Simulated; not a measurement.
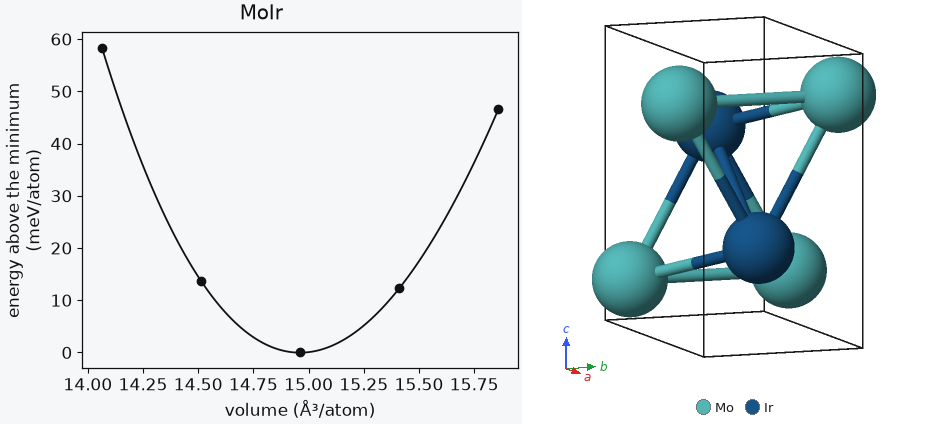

The picture above shows the energy above the minimum against volume for MoIr, space group Pmma (No. 51). The conventional cell is drawn beside the plot.

Structure:
```xyz
4
Lattice="4.4557 0.0000 0.0000 0.0000 2.7733 0.0000 0.0000 0.0000 4.8433" Properties=species:S:1:pos:R:3 pbc="T T T"
Mo    1.1139    0.0000    0.8258
Mo    3.3418    0.0000    4.0175
Ir    1.1139    1.3866    3.2713
Ir    3.3418    1.3866    1.5720
```

Computed with an electronic-structure code: third-order Birch-Murnaghan fit to density functional energies at scaled volumes of the given relaxed cell, shape and atoms relaxed at each volume (as far as symmetry leaves them free); energies count from the fitted minimum; plane waves with PAW datasets, Γ-centred k mesh. Level: PBE, no spin polarisation.

- wave cutoff: 420 eV
- k mesh: 10×16×10
- occupations: Gaussian
- smearing width: 0.1 eV

From this curve and the settings, what does the calculation give for the pressure at the same points?

The pressure falls from 22.12 GPa at volume 14.064 Å³/atom to −15.69 GPa at 15.860 Å³/atom, and changes sign near 14.96 Å³/atom.

```json
{"volume (Å³/atom)": "14.064", "pressure (GPa)": "22.12"}
{"volume (Å³/atom)": "14.513", "pressure (GPa)": "10.12"}
{"volume (Å³/atom)": "14.962", "pressure (GPa)": "0.00"}
{"volume (Å³/atom)": "15.411", "pressure (GPa)": "-8.52"}
{"volume (Å³/atom)": "15.860", "pressure (GPa)": "-15.69"}
```

Wall times with 4 atoms in the input, where recorded: PBE fixed-volume relaxation (4 runs), 4.2 to 5.7 min each; PBE cell relaxation, 11 min. They ran on one thread of Intel Xeon at 2.5 GHz (Skylake/Cascade Lake). Launch command: `dft run input.yaml --threads 1 --pin off --max-ram 2560MiB --backend cpu --events-out ev --progress --plain --runs-dir out`. Each time covers all that its run computed. The hosts were shared, so the times are rough. The program was a development build.
